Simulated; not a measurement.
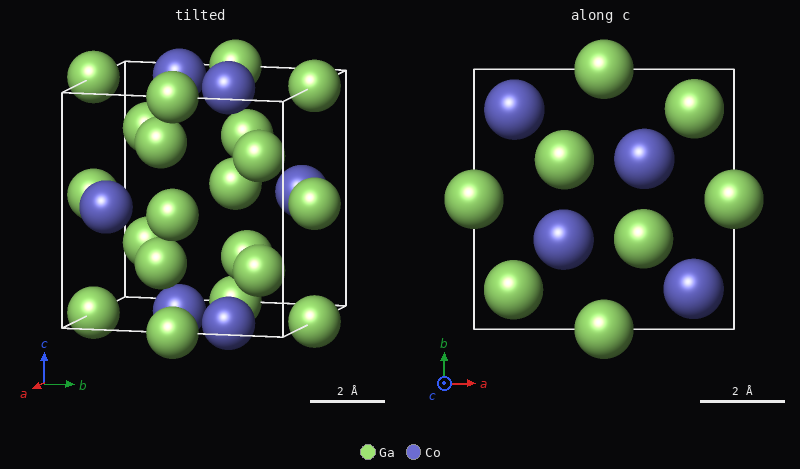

Drawn in the spheres-only manner and seen slightly off an axis and along the c axis. Lines trace the edges of the conventional unit cell.

Unit-cell dimensions: a = 6.261 Å, b = 6.261 Å, c = 6.482 Å, α = 90.00°, β = 90.00°, γ = 90.00°.

Question: Determine the stoichiometry.

Answer: Ga₃Co. The cell holds 12 Ga, 4 Co, counting shared atoms by their share.

Question: Determine the space group.

Answer: P4_2/mnm (No. 136), with Ga on 8j, Ga on 4c and Co on 4f.

It goes back to a structure as deposited in the Crystallography Open Database. It is drawn as it came out of a relaxation with DFT PBE, scalar-relativistic, plane waves, PAW.

Timing: the PBE cell relaxation behind this (16 atoms in its input) took 78 s of wall time on 4 threads (processor not recorded). The program was a development build.
